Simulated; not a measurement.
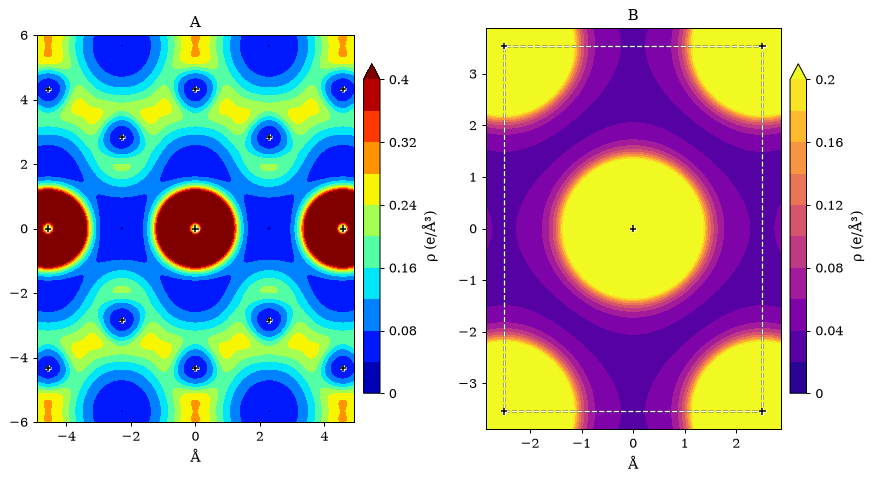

The valence pseudo-density of 2 systems, each on a plane through atoms (crosses mark nuclei in the plane).

The calculation used an electronic-structure code, DFT PBE, scalar-relativistic, plane waves, PAW.

System 1: BaAl$_{4}$, the (100) plane of the conventional cell. Space group I4/mmm; a structure from a database of computed crystals, not necessarily the ambient phase.

System 2: Ba, the (011) plane of the conventional cell. Space group Im-3m.

```
Ba
1.0
     5.01300    0.00000    0.00000
     0.00000    5.01300    0.00000
     0.00000    0.00000    5.01300
Ba
2
Direct
  0.00000 0.00000 0.00000
  0.50000 0.50000 0.50000
```

Which map belongs to which system?

Answer. Panel A is system 1, BaAl$_{4}$: the plane holds Ba and Al. Al–Al (2.72 Å): the density is about 0.25 e/Å³ at the midpoint. Panel B is system 2, Ba: the plane holds Ba. Ba–Ba (4.34 Å): the density is about 0.04 e/Å³ at the midpoint.

Wall time of the runs: PBE cell relaxation, 1.7 s on 2 threads of Arm Neoverse V2; PBE single point (5 atoms), 2.9 min on one thread of AMD EPYC 7R43 (Zen 3). The times give a sense of scale, and aren't a controlled comparison. The hosts were shared with other jobs. The program was a development build.
